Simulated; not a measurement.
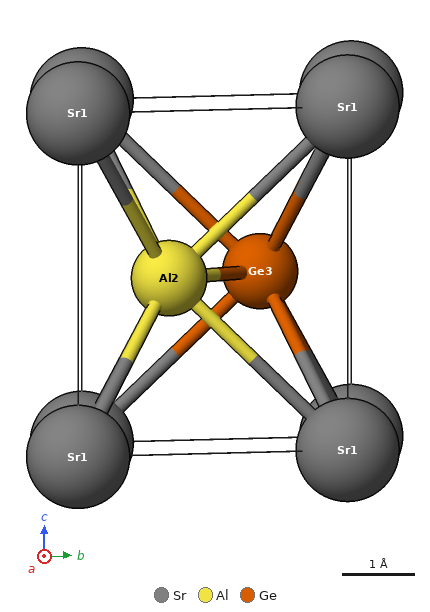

Reference structure: a symmetric starting cell of SrAlGe. Style: ball-and-stick. Shown: the cell of the calculation, from a free direction.

The calculation used DFT LDA, scalar-relativistic, plane waves, PAW. (plane-wave cutoff 420 eV; k-point mesh 12 × 12 × 10; occupations gaussian; smearing width 0.1 eV; no spin polarisation)

Change: The cell is strained by +3.3 % along c and +0.3 % across it (volume +3.8 %), the atoms keeping their fractional coordinates. No relaxation follows. The starting cell wasn't computed here and needn't be at equilibrium, so the pressure needn't be due to the change alone.

What is the effect?

Answer. The pressure is −4.0 GPa (not all of it need come from the change, since the unchanged cell can be under pressure at this level too). The principal stresses (compression positive) are −4.9 GPa along c and −3.5 GPa across it. All forces vanish by symmetry. Among the bonded contacts that change: Al–Sr 3.444 → 3.504 Å, Ge–Sr 3.444 → 3.504 Å, Al–Ge 2.481 → 2.487 Å. The space group stays P-6m2 (No. 187).

The changed structure in the same view:

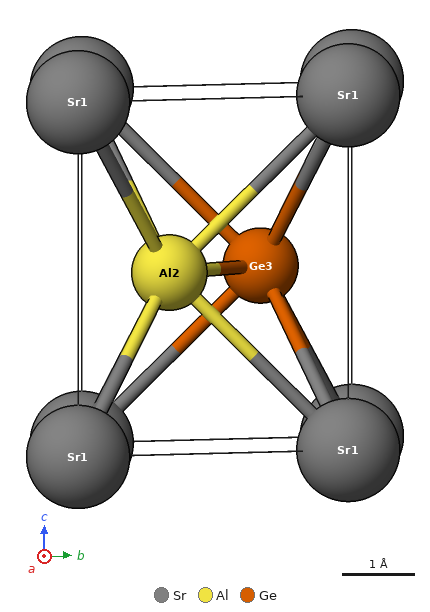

Timing: the LDA single point behind this (3 atoms in its input) needed 29 s of wall time on one thread (processor not recorded). Launch command: `dft run input.yaml --threads 1 --pin off --max-ram 1331MiB --backend cpu --events-out ev --progress --plain --runs-dir out`. The program was a development build.
